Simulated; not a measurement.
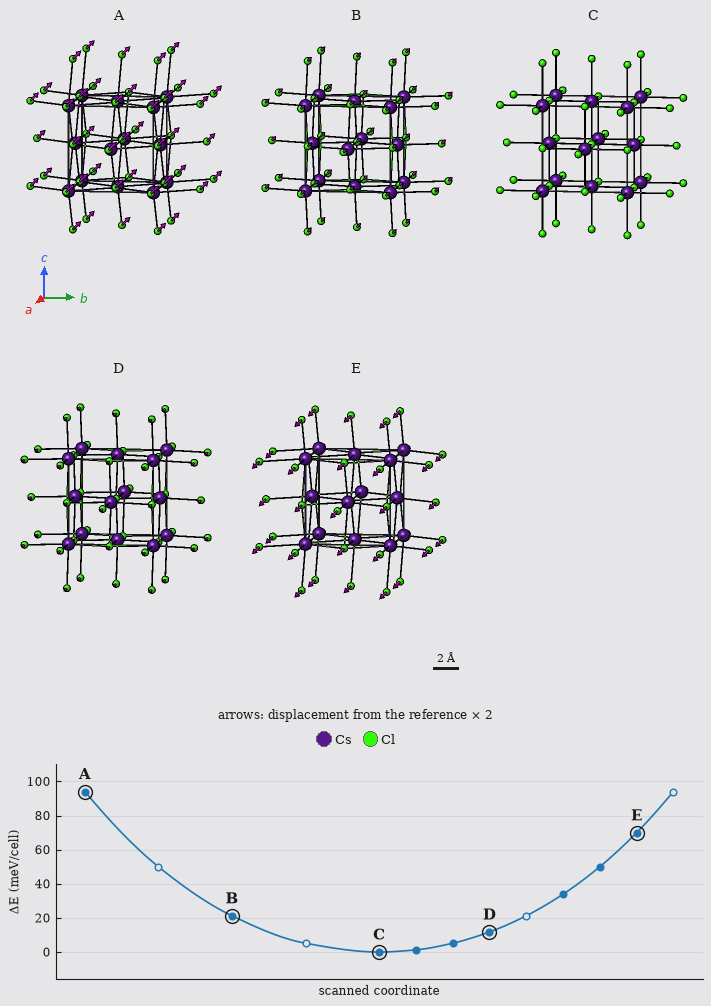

A scan of a crystal of CsCl (Fm-3m) along one coordinate. Hollow markers are points alike by symmetry, not computed again. Style: ball-and-stick. Shown: the conventional cell (4 times the calculation's cell), along the a axis, with a slight tilt. Purple arrows: displacements from the reference. Lengths and directions refer to the drawn axes.

Level of theory: DFT LDA, scalar-relativistic, plane waves, PAW. Set-up: plane-wave cutoff 420 eV; k-point mesh 6 × 6 × 6; occupations gaussian; smearing width 0.05 eV; no spin polarisation. Energies (free energies at the smearing named) are counted from the cell as listed in its source, which wasn't relaxed.

Q: What is being scanned?

A: The whole Cl sublattice is shifted rigidly, towards the nearest copy of atom 2 (Cl) at 4.964 Å, all else fixed. In the frames the displacement is −0.50 Å (A), −0.25 Å (B), 0.00 Å (C), 0.1875 Å (D), 0.4375 Å (E). The lowest computed point lies at the displacement 0.00 Å (0.0 meV/cell). The end points stand at 94.1 meV/cell (−0.50 Å) and 94.1 meV/cell (0.50 Å). The curvature at zero is about 0.66 eV/Å² per cell. The well is symmetric. At the highest point the shortest interatomic distance is 3.18 Å, against 3.51 Å in the reference. The distortion takes the space group from Fm-3m to Imm2.

Timing: 8 of the runs behind this (LDA single point; inputs of 2 atoms) took 2.2 to 11 s of wall time each (median 7.8 s), on one thread of Arm Neoverse N1. Launch command: `dft run input.yaml --threads 1 --pin off --max-ram 2560MiB --backend cpu --events-out ev --progress --plain --runs-dir out`. The hosts were shared with other jobs. The program was a development build.
